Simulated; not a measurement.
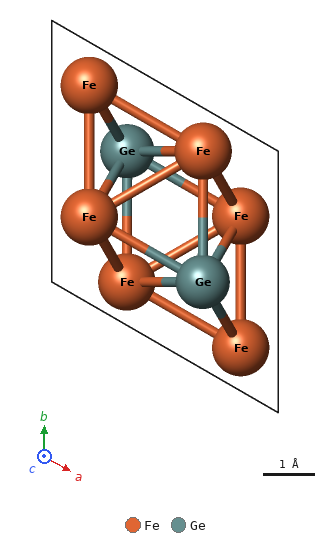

The structure as given in the input (ball-and-stick view of the cell of the calculation, along the c axis).

**Fe$_{3}$Ge: geometry relaxation (part 1 of 2)**

- system: Fe$_{3}$Ge (P6₃/mmc, 8 atoms in the cell)
- method: DFT PBE without spin polarisation, scalar-relativistic, plane waves, PAW, no spin polarisation

The structure derives from an entry of the Crystallography Open Database.

**What the program printed**
```
Engine: dft, x86_64-unknown-linux-gnu
Pseudopotentials: kind: paw
Pseudopotential: Fe, paw, valence charge 16, recommended cutoff 420 eV (normal), Fe.paw
Pseudopotential: Ge, paw, valence charge 14, recommended cutoff 420 eV (normal), Ge.paw
Functional definition: PBE
  parameter kappa = 0.804
  parameter beta = 0.06672455060314922
  exchange = pbe_x(kappa = kappa, mu = beta*pi^2/3)
  correlation = pbe_c(beta = beta)
Crystal: 8 atoms, lattice volume = 92.984 Å³
Basis set: ecut = 420 eV, 1819 PW (Γ), exchange–correlation on 72×72×60 points (8 copies of the dense FFT grid, shifted against one another)
Bands: 75, of which v1, the nominal top of the filled ones, is band 62 counted from 1 (61 counted from 0)
Symmetry: 24 space group operations
Space group: P63/mmc (ITA 194), of the structure as read, at distance tolerance 4.5e-5 Å
k-points: 50 of 512
Non-local potential: Fe, projectors of the file, l = 0: 3, l = 1: 2, l = 2: 3, l = 3: 1
Non-local potential: Ge, projectors of the file, l = 0: 2, l = 1: 2, l = 2: 3, l = 3: 1
PAW form: soft (Blöchl's): semilocal exchange-correlation on the pseudo side does not see the compensation charge
PAW one-centre angular grid: Fe, 590 points (default); XC on 64 Gauss nodes
PAW one-centre angular grid: Ge, 590 points (default); XC on 64 Gauss nodes
Initial density: superposition of atomic densities (neutral atoms: chi_scale 0, normalization atom), corrected by the library's trained network
Initial wavefunctions: pseudopotential atomic-orbital guess
Functional: x = pbe(κ = 0.804, μ = 0.2195149727645171), c = pbe(β = 0.06672455060314922)
SCF iter   1: F=—  HF=-35471.682645 eV  |F-HF|=—  |Δ(HF+E_count)|=         —  Δρ=6.47e-3  dr2=7.86e-3  ethr=1.77e-3  ⟨swp⟩=5.8  Hψ=11223  notcnv=0  defer=30
preconditioner: auto → Kerker (q_TF=auto, 2.862 Å⁻¹)  [metal: Δε(μ)=0.007 eV  Ē_g=10.489 eV  σ=0.050 eV  W_gap=0.08  n_scr=32 (ndim 8)  ℏωp=33.6 eV  f_vac=0.000  D(μ)=28.39/eV (n_scr^D=632)]
SCF iter   2: F=—  HF=-35471.683917 eV  |F-HF|=—  |Δ(HF+E_count)|=   1.27e-3  Δρ=3.25e-3  dr2=2.65e-3  ethr=6.34e-6  ⟨swp⟩=2.0  Hψ=6021  notcnv=0  defer=36
SCF iter   3: F=—  HF=-35471.684349 eV  |F-HF|=—  |Δ(HF+E_count)|=   4.32e-4  Δρ=1.48e-3  dr2=6.13e-4  ethr=2.14e-6  ⟨swp⟩=1.0  Hψ=3614  notcnv=0  defer=36
SCF iter   4: F=—  HF=-35471.684519 eV  |F-HF|=—  |Δ(HF+E_count)|=   1.69e-4  Δρ=3.40e-4  dr2=4.90e-5  ethr=4.94e-7  ⟨swp⟩=2.0  Hψ=4382  notcnv=0  defer=36
SCF iter   5: F=—  HF=-35471.684499 eV  |F-HF|=—  |Δ(HF+E_count)|=   1.93e-5  Δρ=1.45e-4  dr2=8.37e-6  ethr=3.95e-8  ⟨swp⟩=2.3  Hψ=4892  notcnv=0  defer=36
SCF iter   6: F=—  HF=-35471.684499 eV  |F-HF|=—  |Δ(HF+E_count)|=   3.45e-7  Δρ=3.30e-5  dr2=7.34e-7  ethr=6.75e-9  ⟨swp⟩=2.6  Hψ=5224  notcnv=0  defer=36
SCF iter   7: F=-35471.684499 eV  HF=-35471.684499 eV  |F-HF|=4.06e-9  |Δ(HF+E_count)|=   1.24e-7  Δρ=9.91e-6  dr2=4.65e-8  ethr=8.06e-11  ⟨swp⟩=7.1  Hψ=15916  notcnv=0
SCF 1 converged in 7 iterations: F = -35471.684499 eV  dr2 = 4.65e-8
  greatest PAW one-centre occupation: 1.000 electrons in one spin orbital (limit 2), on the Fe atom at site 5 (counted from 0), in its partial waves of l = 0
relax step   1: F+E_penalty+E_count = -35471.68449890 eV  Δ(F+E_penalty+E_count) = +0.000e0 eV  max|allowed force component| = 8.280e-3 eV/Å  Δτ_max = 0.0000 Å  P = -8.467 GPa  Ω = 92.984 Å³  fix = [volume]  reactions: volume -8.467 GPa  (7 SCF iters, dr2 threshold 1.00e-7 eV, accepted)
Initial density: handed on by an earlier stage of this run
Initial wavefunctions: those handed on with the density
iter 1 solved again at ethr=5.63e-9 eV; its pass at ethr=3.10e-3 eV (dr2=6.98e-6 eV) is discarded
SCF iter   1: F=—  HF=-35471.684569 eV  |F-HF|=—  |Δ(HF+E_count)|=         —  Δρ=1.03e-4  dr2=8.12e-6  ethr=5.63e-9  ⟨swp⟩=2.0  Hψ=14463  notcnv=0
preconditioner: auto → Kerker (q_TF=auto, 2.862 Å⁻¹)  [metal: Δε(μ)=0.001 eV  Ē_g=10.489 eV  σ=0.050 eV  W_gap=0.01  n_scr=32 (ndim 8)  ℏωp=33.6 eV  f_vac=0.000  D(μ)=28.53/eV (n_scr^D=632)]
SCF iter   2: F=—  HF=-35471.684556 eV  |F-HF|=—  |Δ(HF+E_count)|=   1.30e-5  Δρ=4.84e-5  dr2=3.01e-6  ethr=5.63e-9  ⟨swp⟩=1.0  Hψ=3750  notcnv=0
SCF iter   3: F=—  HF=-35471.684555 eV  |F-HF|=—  |Δ(HF+E_count)|=   6.25e-7  Δρ=2.85e-5  dr2=1.07e-6  ethr=2.43e-9  ⟨swp⟩=1.2  Hψ=3776  notcnv=0
iter 4 did not close the SCF: its close was put off for the readings that it lacked (scf_convergence_deferred on its scf_iter line)
SCF iter   4: F=-35471.684555 eV  HF=-35471.684555 eV  |F-HF|=2.22e-8  |Δ(HF+E_count)|=   3.09e-7  Δρ=7.46e-6  dr2=3.68e-8  ethr=8.61e-10  ⟨swp⟩=2.0  Hψ=4859  notcnv=0
iter 5 did not close the SCF: its close was put off for the readings that it lacked (scf_convergence_deferred on its scf_iter line)
SCF iter   5: F=-35471.684555 eV  HF=-35471.684555 eV  |F-HF|=2.37e-9  |Δ(HF+E_count)|=   5.28e-9  Δρ=2.59e-6  dr2=3.63e-9  ethr=2.97e-11  ⟨swp⟩=2.0  Hψ=4965  notcnv=0
SCF iter   6: F=-35471.684555 eV  HF=-35471.684555 eV  |F-HF|=2.76e-10  |Δ(HF+E_count)|=  3.57e-10  Δρ=8.65e-7  dr2=6.00e-10  ethr=2.93e-12  ⟨swp⟩=2.1  Hψ=11176  notcnv=0
SCF 2 converged in 6 iterations: F = -35471.684555 eV  dr2 = 6.00e-10
  greatest PAW one-centre occupation: 1.000 electrons in one spin orbital (limit 2), on the Fe atom at site 4 (counted from 0), in its partial waves of l = 0
relax step   2: F+E_penalty+E_count = -35471.68455474 eV  Δ(F+E_penalty+E_count) = -5.584e-5 eV  max|allowed force component| = 5.672e-3 eV/Å  Δτ_max = 0.0002 Å  P = -8.460 GPa  Ω = 92.984 Å³  energy of the carried Pulay correction = +2.630e-7 eV  fix = [volume]  reactions: volume -8.460 GPa  (6 SCF iters, dr2 threshold 8.01e-8 eV, accepted)
iter 1 solved again at ethr=2.40e-8 eV; its pass at ethr=3.10e-3 eV (dr2=2.98e-5 eV) is discarded
SCF iter   1: F=—  HF=-35471.684615 eV  |F-HF|=—  |Δ(HF+E_count)|=         —  Δρ=1.72e-4  dr2=3.19e-5  ethr=2.40e-8  ⟨swp⟩=2.1  Hψ=14473  notcnv=0
preconditioner: auto → Kerker (q_TF=auto, 2.862 Å⁻¹)  [metal: Δε(μ)=0.003 eV  Ē_g=10.487 eV  σ=0.050 eV  W_gap=0.03  n_scr=32 (ndim 8)  ℏωp=33.6 eV  f_vac=0.000  D(μ)=28.49/eV (n_scr^D=632)]
SCF iter   2: F=—  HF=-35471.684612 eV  |F-HF|=—  |Δ(HF+E_count)|=   2.89e-6  Δρ=8.75e-5  dr2=1.33e-5  ethr=2.40e-8  ⟨swp⟩=1.0  Hψ=3750  notcnv=0
SCF iter   3: F=—  HF=-35471.684590 eV  |F-HF|=—  |Δ(HF+E_count)|=   2.23e-5  Δρ=6.46e-5  dr2=3.74e-6  ethr=1.07e-8  ⟨swp⟩=2.1  Hψ=4380  notcnv=0
SCF iter   4: F=—  HF=-35471.684589 eV  |F-HF|=—  |Δ(HF+E_count)|=   1.08e-6  Δρ=1.35e-5  dr2=1.32e-7  ethr=3.02e-9  ⟨swp⟩=2.0  Hψ=4871  notcnv=0
iter 5 did not close the SCF: its close was put off for the readings that it lacked (scf_convergence_deferred on its scf_iter line)
SCF iter   5: F=-35471.684589 eV  HF=-35471.684589 eV  |F-HF|=3.61e-9  |Δ(HF+E_count)|=   1.51e-8  Δρ=4.68e-6  dr2=9.52e-9  ethr=1.06e-10  ⟨swp⟩=2.0  Hψ=5602  notcnv=0
SCF iter   6: F=-35471.684589 eV  HF=-35471.684589 eV  |F-HF|=1.12e-9  |Δ(HF+E_count)|=  7.28e-11  Δρ=1.76e-6  dr2=2.36e-9  ethr=7.68e-12  ⟨swp⟩=2.1  Hψ=11870  notcnv=0
SCF 3 converged in 6 iterations: F = -35471.684589 eV  dr2 = 2.36e-9
relax step   3: F+E_penalty+E_count = -35471.68458855 eV  Δ(F+E_penalty+E_count) = -3.381e-5 eV  max|allowed force component| = 3.966e-4 eV/Å  Δτ_max = 0.0005 Å  P = -8.450 GPa  Ω = 92.984 Å³  energy of the carried Pulay correction = +6.532e-7 eV  fix = [volume]  reactions: volume -8.450 GPa  (6 SCF iters, dr2 threshold 2.84e-8 eV, accepted)
Initial wavefunctions: pseudopotential atomic-orbital guess (no wavefunctions were taken with the density)
iter 1 solved again at ethr=7.80e-8 eV; its pass at ethr=3.10e-3 eV (dr2=9.67e-5 eV) is discarded
SCF iter   1: F=—  HF=-35471.684596 eV  |F-HF|=—  |Δ(HF+E_count)|=         —  Δρ=2.42e-6  dr2=2.83e-9  ethr=7.80e-8  ⟨swp⟩=3.1  Hψ=22250  notcnv=0
eigensolver tolerance schedule: the retry pair's looser diagonalisation over-reported the residual by 34116.03 of it (diagonalisation noise at 6.06 of the residual, at the tolerance the schedule requests for it); recorded, not acted on — ethr = c·dr2/N_el stays at c = 1.0e-1
preconditioner: auto → Kerker (q_TF=auto, 2.862 Å⁻¹)  [metal: Δε(μ)=0.003 eV  Ē_g=10.487 eV  σ=0.050 eV  W_gap=0.03  n_scr=32 (ndim 8)  ℏωp=33.6 eV  f_vac=0.000  D(μ)=28.48/eV (n_scr^D=632)]
SCF iter   2: F=—  HF=-35471.684588 eV  |F-HF|=—  |Δ(HF+E_count)|=   8.38e-6  Δρ=2.16e-6  dr2=1.40e-9  ethr=2.29e-12  ⟨swp⟩=3.1  Hψ=9568  notcnv=0
SCF iter   3: F=—  HF=-35471.684588 eV  |F-HF|=—  |Δ(HF+E_count)|=  3.49e-10  Δρ=8.55e-7  dr2=5.07e-10  ethr=1.13e-12  ⟨swp⟩=2.9  Hψ=5617  notcnv=0
iter 4 did not close the SCF: its close was put off for the readings that it lacked (scf_convergence_deferred on its scf_iter line)
SCF iter   4: F=-35471.684588 eV  HF=-35471.684588 eV  |F-HF|=4.37e-11  |Δ(HF+E_count)|=  7.28e-12  Δρ=4.42e-7  dr2=7.02e-11  ethr=1.00e-12  ⟨swp⟩=1.1  Hψ=3753  notcnv=0
iter 5 did not close the SCF: its close was put off for the readings that it lacked (scf_convergence_deferred on its scf_iter line)
SCF iter   5: F=-35471.684588 eV  HF=-35471.684588 eV  |F-HF|=2.18e-11  |Δ(HF+E_count)|=    0.00e0  Δρ=1.65e-7  dr2=1.69e-11  ethr=1.00e-12  ⟨swp⟩=1.0  Hψ=3750  notcnv=0
iter 6 did not close the SCF: its close was put off for the readings that it lacked (scf_convergence_deferred on its scf_iter line)
SCF iter   6: F=-35471.684588 eV  HF=-35471.684588 eV  |F-HF|=0.00e0  |Δ(HF+E_count)|=  7.28e-12  Δρ=7.47e-8  dr2=1.98e-12  ethr=1.00e-12  ⟨swp⟩=1.0  Hψ=3750  notcnv=0
iter 7 did not close the SCF: its close was put off for the readings that it lacked (scf_convergence_deferred on its scf_iter line)
SCF iter   7: F=-35471.684588 eV  HF=-35471.684588 eV  |F-HF|=0.00e0  |Δ(HF+E_count)|=    0.00e0  Δρ=1.42e-8  dr2=9.92e-14  ethr=1.00e-12  ⟨swp⟩=1.0  Hψ=3750  notcnv=0
SCF iter   8: F=-35471.684588 eV  HF=-35471.684588 eV  |F-HF|=7.28e-12  |Δ(HF+E_count)|=  7.28e-12  Δρ=8.21e-9  dr2=2.40e-14  ethr=1.00e-12  ⟨swp⟩=1.1  Hψ=7724  notcnv=0
SCF 4 converged in 8 iterations: F = -35471.684588 eV  dr2 = 2.40e-14
  greatest PAW one-centre occupation: 1.000 electrons in one spin orbital (limit 2), on the Fe atom at site 3 (counted from 0), in its partial waves of l = 0
relax step   4: F+E_penalty+E_count = -35471.68458774 eV  Δ(F+E_penalty+E_count) = +8.138e-7 eV  max|allowed force component| = 4.220e-4 eV/Å  Δτ_max = 0.0000 Å  P = -8.450 GPa  Ω = 92.984 Å³  fix = [volume]  reactions: volume -8.450 GPa  stress off target by 1.26e-3 GPa on what of the cell is left free  SCF on the basis re-selected at this cell (its energy is not comparable with the rows above)  (8 SCF iters)
```

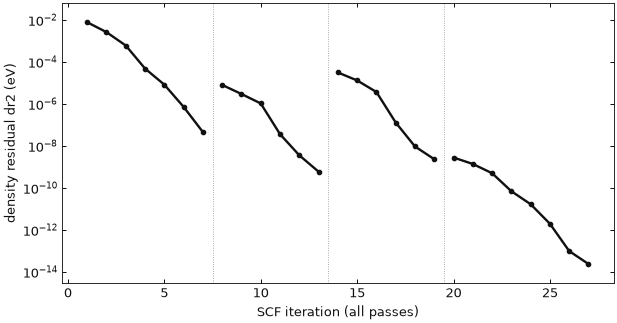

Convergence of the self-consistent field: density residual dr2 against the SCF iteration. The dotted lines part the SCF passes of the relaxation: geometry steps, rejected trials and re-solves on a re-selected basis. The passes take 7, 6, 6 and 8 iterations.

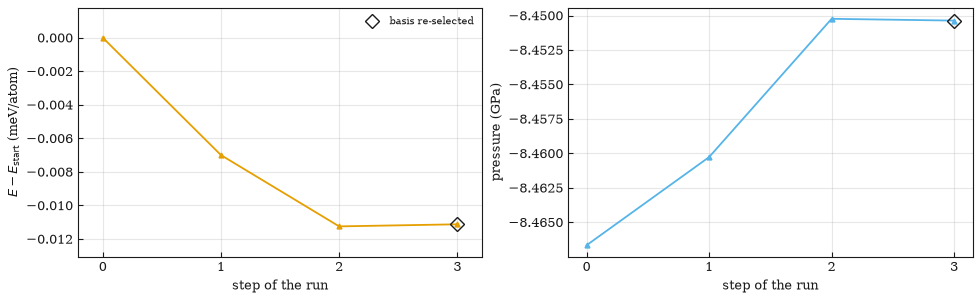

Progress of the relaxation, step by step (the first geometry is step 0 here and step 1 in the log). After 2 geometry steps the energy has fallen by next to nothing (0.0 meV per atom). The largest force component goes from 0.0083 to 0.00042 eV/Å. Pressure: −8.47 GPa at the start and −8.45 GPa at the end. No atom moves by more than 0.005 Å relative to the cell. The space group stays P6_3/mmc (No. 194). A last SCF at the same geometry on a re-selected plane-wave basis shifts the energy by +0.0 meV per atom. (Atoms are counted from 1 in the order of the input.)

```
basis re-selected at this cell: Δ(F+E_penalty+E_count) = +8.138e-7 eV, ΔP = -0.000 GPa vs the last step (what re-selecting the basis moved, of the pressure what is left beyond the Pulay correction that the steps carried, after the strain that the cell walked since its last selection, with what the two solves' SCF thresholds leave and, on support functions, any second-order correction that the steps lacked; it is no measure of the basis error at this ecutwfc). This SCF's stress stands 1.26e-3 GPa from its target on what of the cell is left free (relax.cell.stress_tol is 1.00e-1 GPa) and its largest allowed force component is 4.22e-4 eV/Å (relax.f_tol is 1.00e-2 eV/Å): within both
SCF converged after 8 iterations
Free energy (F): -35471.684588 eV
Harris-Foulkes:  -35471.684588 eV  (|F-HF|=7.28e-12)
Internal energy: -35471.648981 eV  (E = F + TS)
E sigma→0 (E₀):  -35471.666785 eV
Entropy (-TS):   -0.035606 eV (-4.451 meV/atom)
Fermi energy:    18.473923 eV
--- Per-component energies (eV) ---
  E_band       = -1299.223858
  E_kinetic    = 2347.715195
  E_local      = -16073.315119  (includes V_loc(G=0)·N_el)
  E_nonlocal   = 2140.293621
  E_hartree    = 6876.034089
  E_xc         = -863.802575
  E_vxc        = -1047.752239  (∫ρ·V_xc dr)
  E_paw        = -12235.164919  (= ΣΔE_a)
  E_vpaw       = -2418.238271  (= ΣTr[D̂ρ^β])
  E_aug_tail   = 0.004785  (compensation charges beyond the density's cutoff)
  E_ewald      = -17663.414059
  E_smearing   = -0.035606  (= −TS)
  E_closure    = -0.000000  (closes the sum)
  Σ components = -35471.684588   (vs F -35471.684588, Δ=0.00e0)
--- Forces (eV/Å), atoms counted from 1 ---
  atom   1  Fe    -0.00000000    -0.00042198    -0.00000000
  atom   2  Fe     0.00036545    -0.00021099     0.00000000
  atom   3  Fe     0.00036545     0.00021099    -0.00000000
  atom   4  Fe     0.00000000     0.00042198     0.00000000
  atom   5  Fe    -0.00036545     0.00021099    -0.00000000
  atom   6  Fe    -0.00036545    -0.00021099     0.00000000
  atom   7  Ge     0.00000000     0.00000000     0.00000000
  atom   8  Ge     0.00000000    -0.00000000    -0.00000000
  max |Σ_I F_I| component: 3.64e-17 eV/Å
```

The run behind this (8 atoms in its input) took 3.1 min (wall time) on one thread of Intel Xeon at 2.5 GHz (Skylake/Cascade Lake), with a peak memory of 0.59 GiB. The command was `dft run input.yaml --threads 1 --pin off --max-ram 2560MiB --backend cpu --events-out ev --progress --plain --runs-dir out`. The host was shared, and the program was a development build.
